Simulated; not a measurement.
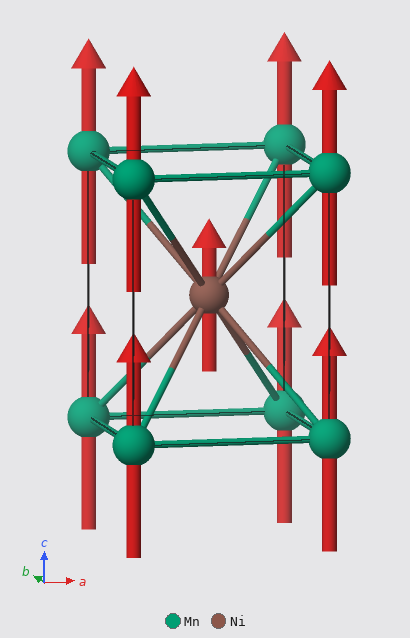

Crystal structure, ball-and-stick style, seen slightly off an axis. Lines trace the edges of the simulation cell. Arrows are the site magnetic moments above 0.25 μB; longer means larger, and red and blue are up and down (without spin-orbit coupling the axis itself is arbitrary).

This is the state reached for MnNi. Theory: DFT PBE, scalar-relativistic, plane waves, PAW. Numerical settings: a kinetic-energy cutoff of 420 eV, an 18×18×14 mesh of k-points, Gaussian smearing of 0.15 eV, collinear spins.

Q: Characterise the magnetic order.

A: Ferromagnetic (within this cell). Site moments: 1 Mn +3.2 μB and 1 Ni +0.7 μB. The net spin moment of the whole cell is 3.9 μB.

Provenance: a structure as deposited in the Crystallography Open Database. Earlier steps of the study may have refined or changed the cell and positions. The program was used for an electronic-structure calculation on it.

At this level of theory the cell isn't at rest (compressed, at 5 GPa), so its distances can differ from those at equilibrium, the more so the softer the solid, and its magnetic state may change on relaxation.

The PBE single point behind this (2 atoms in its input) took 34 s of wall time on one thread (processor not recorded). The program was a development build.
